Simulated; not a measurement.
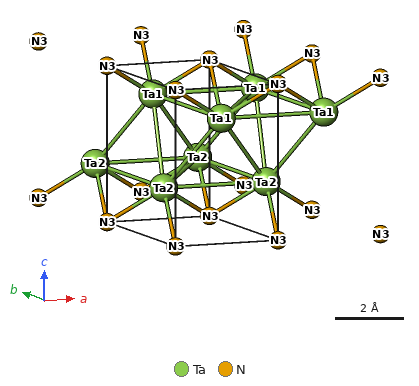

Fig. 1: The structure as given in the input (ball-and-stick view of the cell of the calculation, repeated 2 × 2 × 1, seen at an oblique angle; atoms are numbered from 1 in the order of the input). An atom can appear more than once, as a periodic image.

# What a change does: single-point calculation on Ta₂N

System: Ta₂N (C2/m, 3 atoms in the cell).
Method of run A: DFT PBE, scalar-relativistic, plane waves, PAW, no spin polarisation.

The structure derives from a Materials Project entry. Text and figures count atoms from 1; the logs count them from 0 in places.

## Input file, run A
```yaml
crystal:
  lattice:
    - [3.1011400556, 0.0, 0.0]
    - [-1.5505700278, 2.6856660688, 0.0]
    - [0.0, 0.0, 4.8818900623]
  atoms:
    - { symbol: Ta, position: [0.6573579889, 0.3147159778, 0.7449050322] }
    - { symbol: Ta, position: [0.3426420111, 0.6852840222, 0.2550949678] }
    - { symbol: "N", position: [0.0, 0.0, 0.0] }
basis:
  ecutwfc: 420
kpoints:
  mp_grid: { grid: [18, 18, 10] }
hamiltonian:
  xc: pbe
scf:
  occupations: { method: gaussian, width: 0.15 }
output:
  forces: true
  stress: true
  eigenvalues: true
```

Launched with:
```bash
dft run input.yaml --threads 2 --pin off --max-ram 5120MiB --backend cpu --events-out ev --progress --plain --runs-dir out
```

Hardware: 2 threads of Intel Xeon @ 2.90GHz (Ice Lake), 192 GiB of memory available, shared host.

## Output, shortened to warnings, some set-up lines, iterations and results (run A)
```
Basis set: ecut = 420 eV, 773 PW (Γ), exchange–correlation on 48×48×72 points (8 copies of the dense FFT grid, shifted against one another)
Symmetry: 4 space group operations
k-points: 866 of 3240
Initial density: superposition of atomic densities (neutral atoms: chi_scale 0, normalization atom), corrected by the library's trained network
[...]
SCF iter   1: F=—  HF=-20250.907724 eV  |F-HF|=—  |Δ(HF+E_count)|=         —  Δρ=5.31e-3  dr2=1.18e-2  ethr=1.77e-3  ⟨swp⟩=5.0  Hψ=76297  notcnv=0
SCF iter   2: F=—  HF=-20250.906290 eV  |F-HF|=—  |Δ(HF+E_count)|=   1.43e-3  Δρ=3.27e-3  dr2=4.65e-3  ethr=3.81e-5  ⟨swp⟩=1.0  Hψ=24248  notcnv=0
SCF iter   3: F=—  HF=-20250.905642 eV  |F-HF|=—  |Δ(HF+E_count)|=   6.49e-4  Δρ=8.36e-4  dr2=5.01e-4  ethr=1.50e-5  ⟨swp⟩=2.0  Hψ=20197  notcnv=0
SCF iter   4: F=—  HF=-20250.905543 eV  |F-HF|=—  |Δ(HF+E_count)|=   9.90e-5  Δρ=2.70e-4  dr2=2.34e-5  ethr=1.62e-6  ⟨swp⟩=2.0  Hψ=23195  notcnv=0
SCF iter   5: F=—  HF=-20250.905550 eV  |F-HF|=—  |Δ(HF+E_count)|=   7.37e-6  Δρ=4.94e-5  dr2=1.21e-6  ethr=7.54e-8  ⟨swp⟩=2.0  Hψ=23015  notcnv=0
SCF iter   6: F=-20250.905550 eV  HF=-20250.905550 eV  |F-HF|=1.57e-8  |Δ(HF+E_count)|=   1.30e-7  Δρ=1.30e-5  dr2=5.93e-8  ethr=3.23e-10  ⟨swp⟩=4.0  Hψ=73181  notcnv=0
SCF 1 converged in 6 iterations: F = -20250.905550 eV  dr2 = 5.93e-8
SCF converged after 6 iterations
Free energy (F): -20250.905550 eV
Harris-Foulkes:  -20250.905550 eV  (|F-HF|=1.57e-8)
Internal energy: -20250.891934 eV  (E = F + TS)
E sigma→0 (E₀):  -20250.898742 eV
Entropy (-TS):   -0.013616 eV (-4.539 meV/atom)
Fermi energy:    19.691165 eV
--- Per-component energies (eV) ---
  E_band       = -177.061043
  E_kinetic    = 864.548412
  E_local      = -1243.114295  (includes V_loc(G=0)·N_el)
  E_nonlocal   = 73.592306
  E_hartree    = 429.709720
  E_xc         = -498.182323
  E_vxc        = -486.105864  (∫ρ·V_xc dr)
  E_paw        = -16920.626754  (= ΣΔE_a)
  E_vpaw       = -245.401047  (= ΣTr[D̂ρ^β])
  E_aug_tail   = 0.000391  (compensation charges beyond the density's cutoff)
  E_ewald      = -2956.819392
  E_smearing   = -0.013616  (= −TS)
  E_closure    = 0.000000  (closes the sum)
  Σ components = -20250.905550   (vs F -20250.905550, Δ=0.00e0)
--- Forces (eV/Å), atoms counted from 1 ---
  atom   1  Ta     0.00000000     0.31102874    -0.01580831
  atom   2  Ta     0.00000000    -0.31102874     0.01580831
  atom   3  N      0.00000000     0.00000000     0.00000000
  max |Σ_I F_I| component: 0.00e0 eV/Å
--- Stress (GPa, compression-positive) ---
        0.529261       0.000000       0.000000
        0.000000       0.116959      -1.472985
        0.000000      -1.472985       0.437872
  P = ⅓ Tr σ = 0.3614 GPa (3.614 kbar)
```

For run B the input was changed thus:
```diff
-basis:
-  ecutwfc: 420
+  hubbard: { sites: [{ species: Ta, l: d, u_eff: 5.0 }], double_counting: fll }
+accuracy: low
```

What does this change do to the results?

The total energies belong to different models, so their difference says nothing on which is more stable or more accurate. The pressure goes from 0.36 to 3.85 GPa. The largest force goes from 0.311 to 0.356 eV/Å. The SCF takes 8 iterations against 6. On the same kind of shared host run B took about 2.4 times as long. The two runs start from different initial densities, which also moves the count.

## Output, shortened to warnings, some set-up lines, iterations and results (run B)
```
Basis set: ecut = 420 eV, 773 PW (Γ), exchange–correlation on 48×48×72 points (8 copies of the dense FFT grid, shifted against one another)
Symmetry: 4 space group operations
k-points: 866 of 3240
Initial density: superposition of atomic densities (chi_scale 0.1, normalization cell, long waves of neutral atoms under a Hubbard term (reshape's long-wave potential 0.06 eV rms, cloud 2.41 Å wide))
[...]
SCF iter   1: F=—  HF=-20239.391495 eV  |F-HF|=—  |Δ(HF+E_count)|=         —  Δρ=5.58e-2  dr2=2.79e0  ethr=3.10e-3  ⟨swp⟩=5.0  Hψ=72897  notcnv=0
SCF iter   2: F=—  HF=-20239.259618 eV  |F-HF|=—  |Δ(HF+E_count)|=   1.32e-1  Δρ=3.61e-2  dr2=1.37e0  ethr=3.10e-3  ⟨swp⟩=2.1  Hψ=28897  notcnv=0  defer=125
SCF iter   3: F=—  HF=-20239.080789 eV  |F-HF|=—  |Δ(HF+E_count)|=   1.79e-1  Δρ=1.68e-2  dr2=1.04e-1  ethr=3.10e-3  ⟨swp⟩=3.0  Hψ=28580  notcnv=0  defer=126
SCF iter   4: F=—  HF=-20239.058677 eV  |F-HF|=—  |Δ(HF+E_count)|=   2.21e-2  Δρ=4.26e-3  dr2=1.28e-2  ethr=3.36e-4  ⟨swp⟩=2.0  Hψ=30061  notcnv=0  defer=124
SCF iter   5: F=—  HF=-20239.059644 eV  |F-HF|=—  |Δ(HF+E_count)|=   9.67e-4  Δρ=1.04e-3  dr2=2.36e-4  ethr=4.12e-5  ⟨swp⟩=2.0  Hψ=23017  notcnv=0  defer=124
SCF iter   6: F=—  HF=-20239.059902 eV  |F-HF|=—  |Δ(HF+E_count)|=   2.58e-4  Δρ=3.58e-4  dr2=2.64e-5  ethr=7.60e-7  ⟨swp⟩=2.0  Hψ=23389  notcnv=0  defer=124
SCF iter   7: F=—  HF=-20239.059949 eV  |F-HF|=—  |Δ(HF+E_count)|=   4.63e-5  Δρ=9.79e-5  dr2=3.00e-6  ethr=8.51e-8  ⟨swp⟩=2.1  Hψ=23512  notcnv=0  defer=133
SCF iter   8: F=-20239.059950 eV  HF=-20239.059950 eV  |F-HF|=1.19e-8  |Δ(HF+E_count)|=   1.35e-6  Δρ=1.54e-5  dr2=8.71e-8  ethr=3.23e-10  ⟨swp⟩=5.6  Hψ=87890  notcnv=0
SCF 1 converged in 8 iterations: F = -20239.059950 eV  dr2 = 8.71e-8
SCF converged after 8 iterations
Free energy (F): -20239.059950 eV
Harris-Foulkes:  -20239.059950 eV  (|F-HF|=1.19e-8)
Internal energy: -20239.045888 eV  (E = F + TS)
E sigma→0 (E₀):  -20239.052919 eV
Entropy (-TS):   -0.014062 eV (-4.687 meV/atom)
Fermi energy:    20.157062 eV
--- Per-component energies (eV) ---
  E_band       = -173.480322
  E_kinetic    = 864.430819
  E_local      = -1241.887844  (includes V_loc(G=0)·N_el)
  E_nonlocal   = 73.235917
  E_hartree    = 428.940898
  E_xc         = -498.270327
  E_vxc        = -486.214582  (∫ρ·V_xc dr)
  E_hubbard    = 11.763574  (on-site DFT+U / exact-exchange correction)
  E_vhub       = 4.206853  (the Hubbard potential's part of the band-sum identity)
  E_paw        = -16920.439923  (= ΣΔE_a)
  E_vpaw       = -245.131035  (= ΣTr[D̂ρ^β])
  E_aug_tail   = 0.000391  (compensation charges beyond the density's cutoff)
  E_ewald      = -2956.819392
  E_smearing   = -0.014062  (= −TS)
  E_closure    = -0.000000  (closes the sum)
  Σ components = -20239.059950   (vs F -20239.059950, Δ=0.00e0)
--- Forces (eV/Å), atoms counted from 1 ---
  atom   1  Ta     0.00000000     0.25656334    -0.24742270
  atom   2  Ta     0.00000000    -0.25656334     0.24742270
  atom   3  N      0.00000000     0.00000000     0.00000000
  max |Σ_I F_I| component: 2.78e-17 eV/Å
--- Stress (GPa, compression-positive) ---
        2.971020       0.000000       0.000000
        0.000000       1.607394      -1.772978
        0.000000      -1.772981       6.962484
  P = ⅓ Tr σ = 3.8470 GPa (38.470 kbar)
Occupation matrices written to [file]
```

## The two runs side by side

| quantity | run A | run B |
| --- | --- | --- |
| outcome | converged | converged |
| free energy per atom (eV) | −6750.3018 | −6746.3533 |
| energy per atom, smearing taken to zero (eV) | −6750.2996 | −6746.3510 |
| gap on the mesh (eV) | 0.00 | 0.00 |
| pressure (GPa) | 0.36 | 3.85 |
| largest force (eV/Å) | 0.311 | 0.356 |
| SCF iterations | 6 | 8 |
| irreducible k-points | 866 | 866 |
| plane waves at Γ | 773 | 773 |
| wall time (shared host) | 18 s | 43 s |

For both runs: Spin–orbit coupling is left out, which matters for Ta. The cell holds an odd number of electrons but the run has no spin polarisation. For run B: These settings are looser than, or depart from, a standard set-up, so the numbers are not reference values for this system. The input asks for low accuracy.
